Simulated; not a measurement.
System: Ga$_{15}$GeP$_{16}$ (cell charge +1, with a compensating background) (cell with a defect).

Input file:

```
crystal:
  lattice:
    - [-5.4384489115, 5.4384489115, -5.4384489115]
    - [-5.4384489115, -5.4384489115, 5.4384489115]
    - [5.4384489115, 5.4384489115, 5.4384489115]
  atoms:
    - { symbol: Ge, position: [0.25, 0.25, 0.5] }
    - { symbol: Ga, position: [-0.0020906429, 0.4991014707, 0.5] }
    - { symbol: Ga, position: [-0.0020906429, 0.25, 0.7491014707] }
    - { symbol: Ga, position: [0.75, 0.75, 0.5] }
    - { symbol: Ga, position: [0.7511921136, 0.5020906429, 0.7520906429] }
    - { symbol: Ga, position: [0.75, 0.25, 0.0] }
    - { symbol: Ga, position: [0.4991014707, -0.0020906429, 0.5] }
    - { symbol: Ga, position: [0.5020906429, 0.7511921136, 0.7520906429] }
    - { symbol: Ga, position: [0.5020906429, 0.5020906429, 0.0011921136] }
    - { symbol: Ga, position: [0.4991014707, 0.25, 0.2479093571] }
    - { symbol: Ga, position: [0.25, -0.0020906429, 0.7491014707] }
    - { symbol: Ga, position: [0.25, 0.75, 0.0] }
    - { symbol: Ga, position: [0.25, 0.4991014707, 0.2479093571] }
    - { symbol: Ga, position: [0.0008985293, 0.0008985293, -0.0011921136] }
    - { symbol: Ga, position: [0.0008985293, 0.7488078864, 0.2508985293] }
    - { symbol: Ga, position: [0.7488078864, 0.0008985293, 0.2508985293] }
    - { symbol: P, position: [-0.0020559314, -0.0020559314, 0.2479440686] }
    - { symbol: P, position: [0.7495587658, 0.25, 0.2498219577] }
    - { symbol: P, position: [0.7495587658, -0.0001780423, 0.5] }
    - { symbol: P, position: [0.5001780423, 0.5001780423, 0.2497368081] }
    - { symbol: P, position: [0.5020559314, 0.25, 0.5] }
    - { symbol: P, position: [0.5001780423, -0.0002631919, 0.7501780423] }
    - { symbol: P, position: [0.25, 0.7495587658, 0.2498219577] }
    - { symbol: P, position: [0.25, 0.5020559314, 0.5] }
    - { symbol: P, position: [0.25, 0.25, 0.7520559314] }
    - { symbol: P, position: [0.25, -0.0001780423, -0.0004412342] }
    - { symbol: P, position: [-0.0001780423, 0.7495587658, 0.5] }
    - { symbol: P, position: [-0.0002631919, 0.5001780423, 0.7501780423] }
    - { symbol: P, position: [-0.0001780423, 0.25, -0.0004412342] }
    - { symbol: P, position: [0.7504412342, 0.7504412342, 0.7502631919] }
    - { symbol: P, position: [0.7504412342, 0.5002631919, 0.0004412342] }
    - { symbol: P, position: [0.5002631919, 0.7504412342, 0.0004412342] }
  host:
    lattice:
      - [0.0, 2.7192244558, 2.7192244558]
      - [2.7192244558, 0.0, 2.7192244558]
      - [2.7192244558, 2.7192244558, 0.0]
    atoms:
      - { symbol: Ga, position: [0.0, 0.0, 0.0] }
      - { symbol: P, position: [0.25, 0.25, 0.25] }
total_charge: 1
basis:
  ecutwfc: 420
  xc_grid: 2
kpoints:
  mp_grid: { grid: [2, 2, 2], shift: [0.5, 0.5, 0.5] }
hamiltonian:
  xc: pbesol
scf:
  occupations: { method: gaussian, width: 0.02 }
output:
  forces: true
  stress: false
  eigenvalues: true
  charged_corrections:
    defect_position: [0.25, 0.25, 0.5]
    epsilon: [[12.621, 0.0, 0.0], [0.0, 12.621, 0.0], [0.0, 0.0, 12.621]]
  write_density: true
  write_potential: true
  elf: true
  volumetric_format: npy
relax:
  adjacent_minimum: "off"
  f_tol: 0.03
  max_steps: 40
```

Launched as:

```sh
dft run input.yaml --threads 8 --pin off --max-ram 16384MiB --backend cpu --events-out ev --progress --plain --runs-dir out
```

The fields are those of the run's last geometry, not of the input's.

The calculation used DFT PBEsol, scalar-relativistic, plane waves, PAW.

Q: What will maps of the valence pseudo-density and electron localisation function show?

A: Ga–P (2.35 Å): the density is about 0.54 e/Å³ at the midpoint; the ELF peaks at about 0.90 in the valence shell of P, 0.7 Å from its nucleus, and is about 0.75 at the midpoint.
Ge–P (2.35 Å): ρ at the midpoint is about 0.58 e/Å³; the ELF peaks at about 0.90 between the atoms: localised, covalent bonding.

Q: Metal or insulator at this level of theory?

A: It is gapped, with a Kohn–Sham gap of 2.1 eV on the k-point mesh (the band edges may lie off the mesh, which would make the gap smaller).

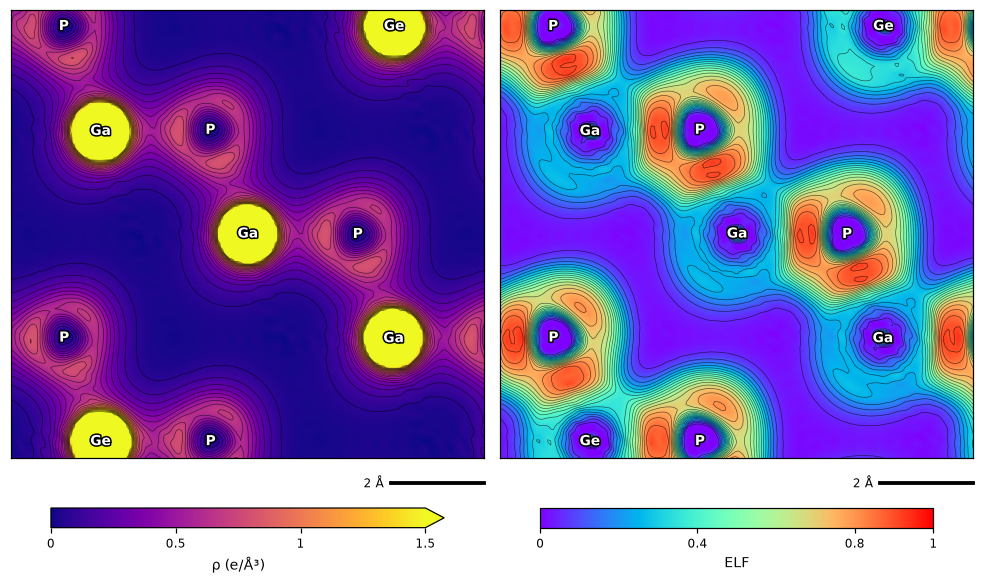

Computed valence pseudo-density and electron localisation function on the (010) plane of the calculation cell, in this order. 

In a PAW calculation such maps are meaningful between the atoms, not at the nuclei.

The PBEsol relaxation behind this (32 atoms in its input) needed 19 s of wall time on 8 threads of AMD EPYC 7B13 (Zen 3), with a peak memory of 1.6 GiB. The machine was shared, so the time is rough. The program was a development build.
